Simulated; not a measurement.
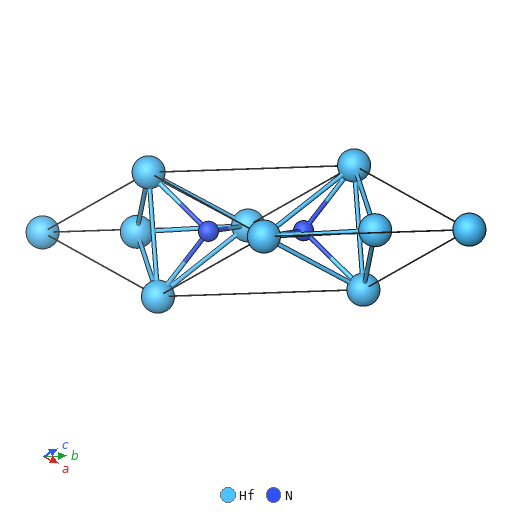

System: a slab cut from Hf₃N₂ (slab content Hf₄N₄), space group R-3m (No. 166). The picture shows the bulk cell.

The given structure:
```yaml
crystal:
  lattice:
    - [1.61300, 0.93130, 7.79380]
    - [-1.61300, 0.93130, 7.79380]
    - [0.00000, -1.86260, 7.79380]
  atoms:
    - { symbol: Hf, position: [0.77927, 0.77927, 0.77927] }
    - { symbol: Hf, position: [0.22073, 0.22073, 0.22073] }
    - { symbol: Hf, position: [0.00000, 0.00000, 0.00000] }
    - { symbol: N, position: [0.61149, 0.61149, 0.61149] }
    - { symbol: N, position: [0.38851, 0.38851, 0.38851] }
```

Input of one of the runs behind the figure:
```
crystal:
  lattice:
    - [3.2260730541, 0.0, 0.0]
    - [-1.613036527, 2.7938612193, 0.0]
    - [0.0, 0.0, 25.3740474481]
  atoms:
    - { symbol: "N", position: [0.3333333333, 0.6666666667, 0.2955775981] }
    - { symbol: Hf, position: [0.6666666667, 0.3333333333, 0.3464209354] }
    - { symbol: "N", position: [0.0, 0.0, 0.3972642727] }
    - { symbol: Hf, position: [0.3333333333, 0.6666666667, 0.4501797396] }
    - { symbol: Hf, position: [0.6666666667, 0.3333333333, 0.5498202604] }
    - { symbol: "N", position: [0.0, 0.0, 0.6027357273] }
    - { symbol: Hf, position: [0.3333333333, 0.6666666667, 0.6535790646] }
    - { symbol: "N", position: [0.6666666667, 0.3333333333, 0.7044224019] }
basis:
  ecutwfc: 420
kpoints:
  mp_grid: { grid: [12, 12, 1] }
hamiltonian:
  xc: pbe
scf:
  occupations: { method: gaussian, width: 0.1 }
output:
  forces: true
  eigenvalues: true
  write_density: true
  write_potential: true
  elf: true
  volumetric_format: npy
relax:
  adjacent_minimum: "off"
  f_tol: 0.02
  max_steps: 60
efield:
  axis: 3
  dipole_correction: true
  ramp_width: 0.04
```

Command:
```bash
dft run input.yaml --threads 2 --pin off --max-ram 5632MiB --backend cpu --events-out ev --progress --plain --runs-dir out
```

Method: spacing and rumpling of the atomic planes of a slab cut from the relaxed bulk cell along the Miller plane (conventional indices), bottom to top, after all atoms relax, plane waves with PAW datasets, Γ-centred k mesh. Level: PBE, no spin polarisation.

space group in which the indices count 166; Miller index h 0; Miller index k 0; Miller index l 1; top plane N; bottom plane N; planes 8; surface cell (1, 1); slab thickness as cut 10.37 Å; vacuum 15 Å; surface area 9.013 Å²; surface a 3.226 Å; surface b 3.226 Å; surface angle 120 °; slab atoms 8; wave cutoff 420 eV; k mesh 12×12×1; occupations Gaussian; smearing width 0.1 eV; boundary dipole corrected.

Describe the result: the spacing change of each pair of planes. The cases: 1–2; 2–3; 3–4; 4–5; 5–6; 6–7; 7–8.

The least value, −0.511 Å, is that of 1–2 and 7–8, and the largest, 0.391 Å, that of 2–3 and 6–7. In rising order: 1–2 (−0.511), 7–8 (−0.511), 3–4 (−0.222), 5–6 (−0.222), 4–5 (0.141), 2–3 (0.391), 6–7 (0.391), in Å. The spacing to next, in Å, is 0.779 for 1–2, 1.681 for 2–3, 1.121 for 3–4, 2.670 for 4–5, 1.121 for 5–6, 1.681 for 6–7 and 0.779 for 7–8. The content of the two planes is N and Hf for 1–2, Hf and N for 2–3, N and Hf for 3–4, Hf and Hf for 4–5, Hf and N for 5–6, N and Hf for 6–7 and Hf and N for 7–8.

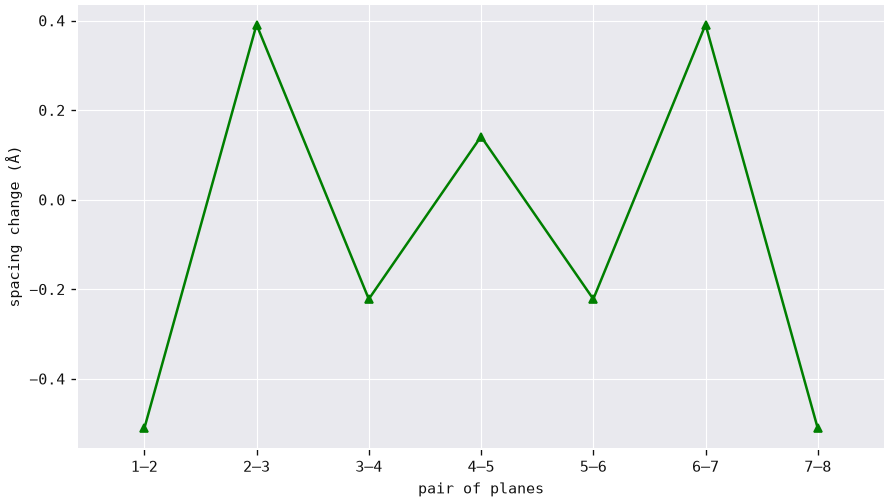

Caveats: k mesh lowers the symmetry in the bulk run; no spin-orbit coupling, which matters for these elements; xc potential rough in thin density.

Wall-clock times: PBE single point (2 runs, 5 to 8 atoms), 19 to 23 s each; PBE relaxation (8 atoms), 2.7 min; PBE cell relaxation (5 atoms), 6.5 min. They ran on 2 threads of Arm Neoverse V2. The times give a sense of scale, and aren't a controlled comparison. The hosts were shared, so the times are rough. The program was a development build.
